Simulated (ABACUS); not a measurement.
## ErBi: 7 runs along one coordinate

System: ErBi (Fm-3m, 2 atoms in the cell).
Method: Kohn-Sham DFT of a periodic cell, PBE, PseudoDojo NC SR 0.4.1 PBE standard, lanthanides 3+ (f in core), spin-polarised (ABACUS 3.10.1).

The 7 runs differ only in the geometry, by an even scaling of the cell at fixed fractional positions. The structure derives from an entry of the Crystallography Open Database.

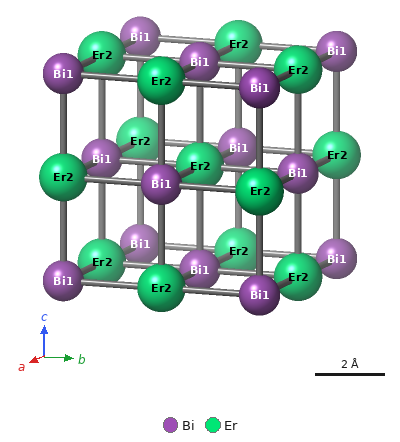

Figure 1. The structure of run 4 (ball-and-stick view of the cell 4 times as large as that of the calculation, set on its symmetry axes, seen slightly off an axis; atoms are numbered from 1 in the order of the input).

## Input file of run 4
```
INPUT_PARAMETERS
suffix              ErBi
calculation         scf
basis_type          pw
pseudo_dir          ./
symmetry            1
dft_functional      pbe
ecutwfc             66
pseudo_rcut         10
nspin               2
nbands              17
ks_solver           dav
smearing_method     fd
smearing_sigma      0.00367493
scf_thr             1e-08
scf_nmax            100
mixing_type         broyden
mixing_beta         0.4
cal_force           1
cal_stress          1
kpar                4
```

## File STRU of run 4
```
ATOMIC_SPECIES
Bi 208.9804 Bi.upf
Er 167.2590 Er.upf

LATTICE_CONSTANT
1.8897261246

LATTICE_VECTORS
0.0000000000 3.0930000000 3.0930000000
3.0930000000 0.0000000000 3.0930000000
3.0930000000 3.0930000000 0.0000000000

ATOMIC_POSITIONS
Direct

Bi
0.0
1
0.0000000000 0.0000000000 0.0000000000 1 1 1 mag 0

Er
0.0
1
0.5000000000 0.5000000000 0.5000000000 1 1 1 mag 0
```

## File KPT of run 4
```
K_POINTS
0
Gamma
8 8 8 0 0 0
```

Command:
```bash
OMP_NUM_THREADS=1 mpirun -np 4 abacus > log
```

Run 6 differs from it as follows:
```diff
-0.0000000000 3.0930000000 3.0930000000
-3.0930000000 0.0000000000 3.0930000000
-3.0930000000 3.0930000000 0.0000000000
+0.0000000000 3.1337020360 3.1337020360
+3.1337020360 0.0000000000 3.1337020360
+3.1337020360 3.1337020360 0.0000000000
```

## Results, with one run withheld

| run | volume per atom (Å³) | free energy per atom, from the lowest run given (meV) | pressure (GPa) |
| --- | --- | --- | --- |
| 1 | 27.814 | 62.98 | 7.25 |
| 2 | 28.406 | 39.29 | 5.55 |
| 3 | 28.998 | 21.57 | 4.01 |
| 4 | 29.590 | 9.26 | 2.62 |
| 5 | 30.181 | 1.86 | 1.35 |
| 6 | 30.773 | ? | ? |
| 7 | 31.365 | 0.00 | −0.84 |

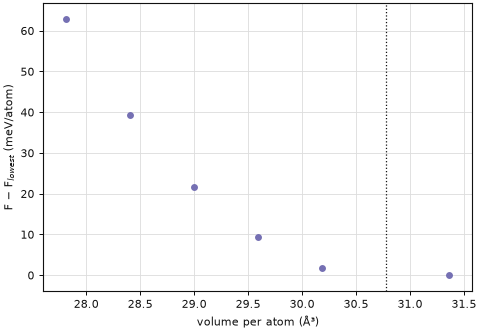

Figure 2. Free energy per atom of the runs given; the dotted line marks run 6.

Estimate the energy of run 6 from the others.

A cubic polynomial in V^(−2/3) (the Birch–Murnaghan form), fitted to the 6 runs given, misses them by under 0.01 meV per atom. With x = V^(−2/3) − 0.10509 Å⁻², it reads F = 13.563 + 8335.4 x + 1.1776e+06 x² − 6295.8 x³ (meV per atom). At run 6 it gives −1.09 meV per atom, and the run itself gives −1.09. The slope of the fit gives a pressure −dF/dV of 0.23 GPa there, and the run prints 0.20 GPa. The fit has its minimum at 30.901 Å³ per atom, where V d²F/dV² gives 56 GPa: the bulk modulus at this level, since symmetry fixes the shape and the positions.

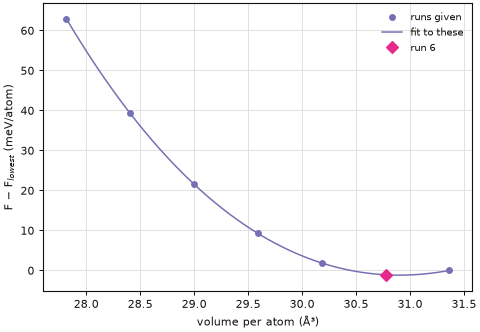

Figure 3. The fit and the withheld run.

## Some lines of the output (run 6)
```
[...]
 E_Fermi        0.8039310432         10.9380429867
 E_Fermi        0.8026206756         10.9202145204
 E_Fermi        0.8035290279         10.9325732884
 E_Fermi        0.8037030762         10.9349413360
 E_Fermi        0.8038937118         10.9375350668
 E_Fermi        0.8040053373         10.9390538092
 E_Fermi        0.8039991540         10.9389696812
 E_Fermi        0.8039931143         10.9388875078
 E_KS(sigma->0) -254.5140584343      -3462.8414158115
 E_Fermi        0.8039958510         10.9389247423
 final etot is -3462.8429374 eV
 EFERMI = 10.938924742 eV
 TOTAL-PRESSURE: 2.018059 KBAR
 !FINAL_ETOT_IS -3462.8429373993649278 eV
```

Notes: Points of doubt noted for this run: f electrons in core. Spin–orbit coupling is left out, which matters for Bi.

Timing: 7 timed runs behind this (PBE equation of state; inputs of 2 atoms) needed 14 to 16 s of wall time each (median 15 s), on 4 MPI ranks of AMD EPYC 9R14 (Zen 4). The hosts were shared, so the times are rough.
